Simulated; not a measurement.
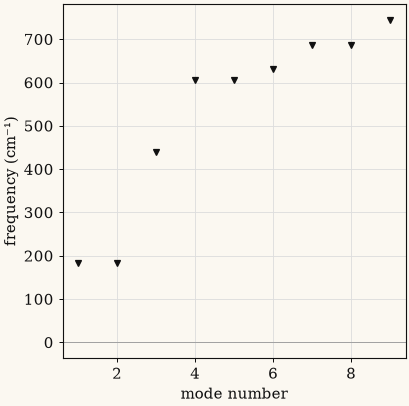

How it was computed, with an electronic-structure code: harmonic phonon frequencies at the zone centre with atoms at rest in the given cell, without the long-range term of polar modes, the three translations left out, imaginary frequencies are negative; plane waves with PAW datasets, Γ-centred k mesh. Level: LDA, no spin polarisation.

wave cutoff 420 eV; k mesh 12×12×6; occupations fixed; pressure 7 GPa; phonon method linear response.

The given structure:
```yaml
crystal:
  lattice:
    - [3.08703, 0.00000, 0.00000]
    - [-1.54352, 2.67345, 0.00000]
    - [0.00000, 0.00000, 4.99795]
  atoms:
    - { symbol: Al, position: [0.00000, 0.00000, 0.99968] }
    - { symbol: Ga, position: [0.66667, 0.33333, 0.49710] }
    - { symbol: N, position: [0.66667, 0.33333, 0.11270] }
    - { symbol: N, position: [0.00000, 0.00000, 0.62693] }
```

Figure. Zone-centre optical phonon frequencies (the three acoustic modes are left out) for AlGaN₂, space group P3m1 (No. 156).

No frequency is imaginary, so the structure is stable to these displacements (zone-boundary modes weren't tested here). The highest mode lies at 744.8 cm⁻¹ (without the field of polar modes). The optical modes lie at 183.0 (×2), 439.5, 606.4 (×2), 630.6, 685.6 (×2), 744.8 cm⁻¹.

Run time: the LDA phonon run behind this took 2.7 min (wall time) on one thread of Intel Xeon 6975P-C (Granite Rapids), with a peak memory of 1.4 GiB. The command was `dft run input.yaml --threads 1 --pin off --max-ram 3072MiB --backend cpu --events-out ev --progress --plain --runs-dir out`. The host was shared, so the time is rough. The program was a development build.
